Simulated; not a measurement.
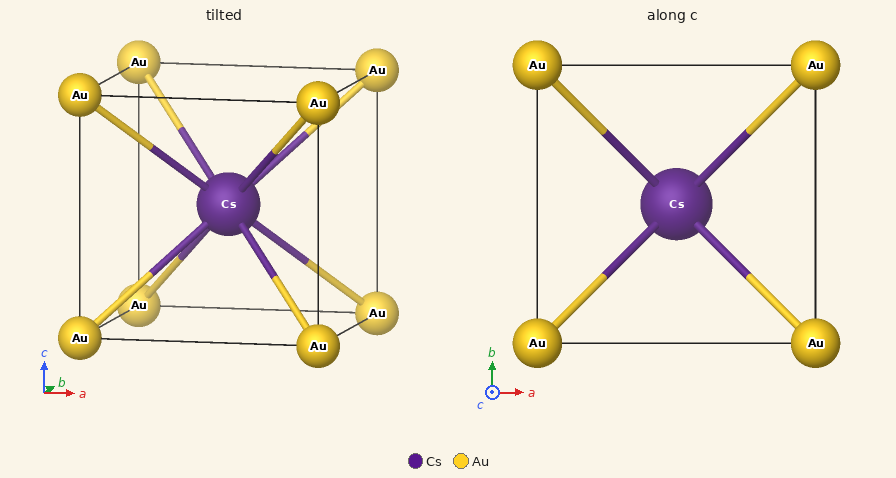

Ball-and-stick model, viewed slightly off an axis and along the c axis. The conventional unit cell is outlined; an atom on or near a face, edge or corner is repeated at each equivalent position.

CsAu, space group Pm-3m (No. 221), a = 4.24 Å, b = 4.24 Å, c = 4.24 Å, α = 90.00°, β = 90.00°, γ = 90.00°.

Level of theory and settings: DFT PBE, scalar-relativistic, plane waves, PAW, plane waves to 420 eV, Brillouin-zone sampling on a 6×6×6 mesh, Gaussian smearing of 0.02 eV, no spin polarisation.

Question: What is the electronic character?

Answer: A semiconductor at this level, with a gap of 0.95 eV on the k-mesh (the true edges may lie between mesh points, so the gap can be somewhat smaller).

Question: What is the computed pressure?

Answer: The computed pressure is 1.2 GPa (compressed: it would expand).

The cell started as a structure based on an entry of the Crystallography Open Database. The cell was then strained or its atoms displaced on purpose. An electronic-structure calculation with the program was run on it.

The PBE single point behind this (2 atoms in its input) needed 4.9 s on one thread of Intel Xeon at 2.5 GHz (Skylake/Cascade Lake), with a peak memory of 0.36 GiB. The host was shared with other jobs. The program was a development build.
